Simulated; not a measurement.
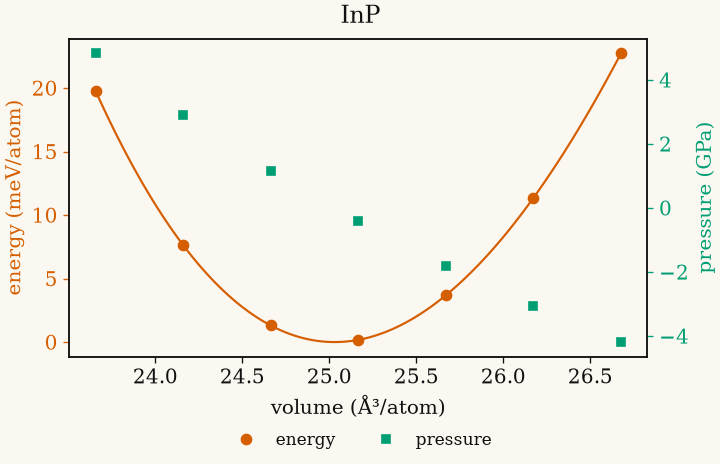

How it was computed, with an electronic-structure code: plane-wave DFT, no spin polarisation; energies at scaled volumes of the given cell, shape and fractions fixed, counted from the fit's minimum, third-order Birch-Murnaghan fit. Level: PBEsol0.

- k mesh: 4×4×4
- occupations: Fermi–Dirac
- smearing width: 0.05 eV
- potentials: built-in PAW
- wave cutoff: 420 eV
- density cutoff: 1680 eV

Cell as given: a = 4.144 Å, b = 4.144 Å, c = 4.144 Å, α = 60.00°, β = 60.00°, γ = 60.00°; 2 atoms.

Energy and pressure against volume for InP, space group F-43m (No. 216).

A third-order Birch–Murnaghan fit gives V0 = 25.03 Å³/atom, B0 = 75.7 GPa and B′ = 4.6. The energy is 19.76 meV/atom at volume 23.66 Å³/atom and 22.76 meV/atom at 26.68 Å³/atom; the lowest computed point is at volume 25.17 Å³/atom (0.18 meV/atom). The pressure falls from 4.84 GPa at volume 23.66 Å³/atom to −4.19 GPa at 26.68 Å³/atom, and changes sign near 25.03 Å³/atom.

Keep in mind: coarse k mesh.

Timing: the PBEsol0 equation of state behind this (2 atoms in its input) needed 52 s (wall time) on 2 threads of Arm Neoverse V2. The host was shared, and the program was a development build.
